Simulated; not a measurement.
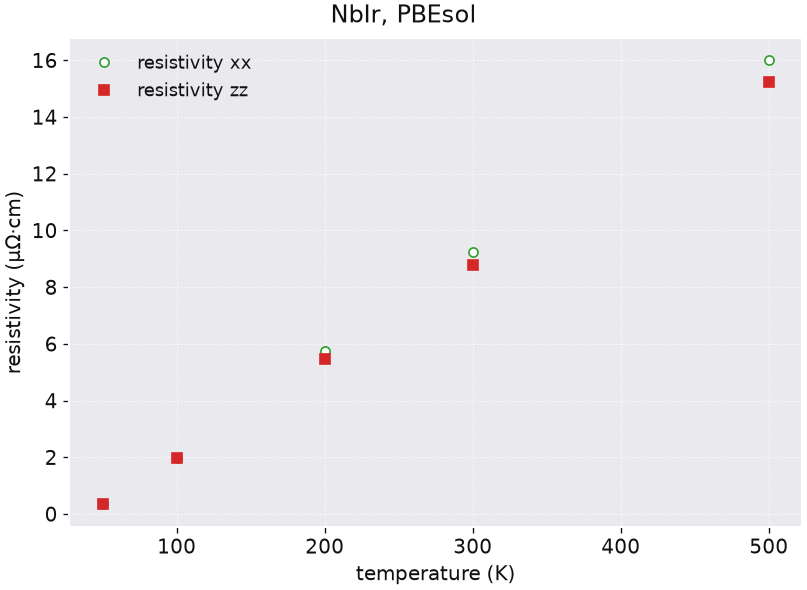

The picture above shows the resistivity xx and resistivity zz against temperature for NbIr, space group P4/mmm (No. 123).

Cell as given: a = 2.839 Å, b = 2.839 Å, c = 3.861 Å, α = 90.00°, β = 90.00°, γ = 90.00°; 2 atoms.

Computed with an electronic-structure code: plane-wave density functional theory, PAW datasets, Methfessel-Paxton smearing 0.2 eV: resistivity and Hall coefficient from the Boltzmann equation with scattering by harmonic phonons alone, displaced supercell. Level: PBEsol, no spin polarisation.

- PAW set: soft_2
- wave cutoff: 420 eV
- k mesh: 12×12×10
- supercell: (2, 2, 2)
- fine mesh: 24×24×20

What does the resistivity xx do across the range?

It rises from 0.3 μΩ·cm at temperature 50 K to 16.0 μΩ·cm at 500 K.

Read off the course of the resistivity zz.

It rises from 0.4 μΩ·cm at temperature 50 K to 15.2 μΩ·cm at 500 K.

Caveats: no spin-orbit coupling, which matters for these elements; not converged in the fine mesh; small supercell, couplings not converged in it.

The computed values:

| temperature (K) | resistivity xx (μΩ·cm) | resistivity zz (μΩ·cm) |
| --- | --- | --- |
| 50 | 0.3 | 0.4 |
| 100 | 2.0 | 2.0 |
| 200 | 5.7 | 5.5 |
| 300 | 9.2 | 8.8 |
| 500 | 16.0 | 15.2 |

Time and hardware: the PBEsol phonon run behind this took 67 s of wall time on 8 threads of AMD EPYC 9R45 (Zen 5), with a peak memory of 3.2 GiB. The command was `dft run input.yaml --threads 8 --pin off --max-ram 15360MiB --backend cpu --events-out ev --progress --plain --runs-dir out`. The host was shared, and the program was a development build.
